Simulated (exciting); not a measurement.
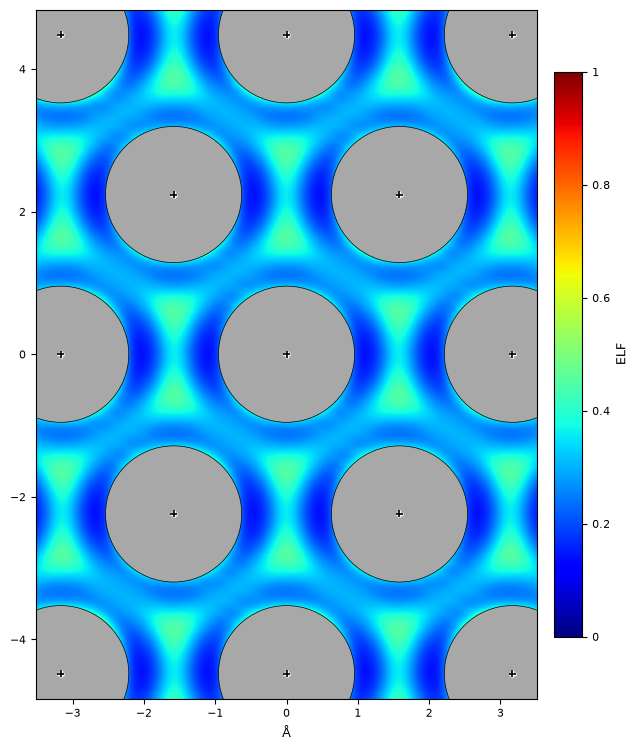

The ELF on a plane through atoms (crosses mark nuclei in the plane; grey discs cover the cores).

Method: exciting sodium, Kohn-Sham DFT of a periodic cell, PBEsol, all-electron LAPW+lo, shipped species files.

Candidates:
A. Mo, a = 3.17 Å, b = 3.17 Å, c = 3.17 Å, α = 90.00°, β = 90.00°, γ = 90.00°. Space group Im-3m; a cell that goes back to a database of computed crystals (as listed there, or changed since), not necessarily the ambient phase.
B. Cu, a = 2.43 Å, b = 2.44 Å, c = 2.47 Å, α = 108.95°, β = 106.13°, γ = 111.83°. Space group P-1; a cell that goes back to a database of computed crystals (as listed there, or changed since), not necessarily the ambient phase.

### Which system is this?

Candidate A: Mo on the (011̄) plane of the conventional cell, which holds Mo. Mo–Mo (2.74 Å): the ELF is about 0.30 at the midpoint; no localised pair shows between them.

Run times: of two timed runs behind this (PBEsol single point), the shorter needed 28 s of wall time and the longer 13 min, on one thread of Arm Neoverse V1 or Arm Neoverse V2. Launch command: `OMP_NUM_THREADS=1 exciting_smp`. The hosts were shared with other jobs.
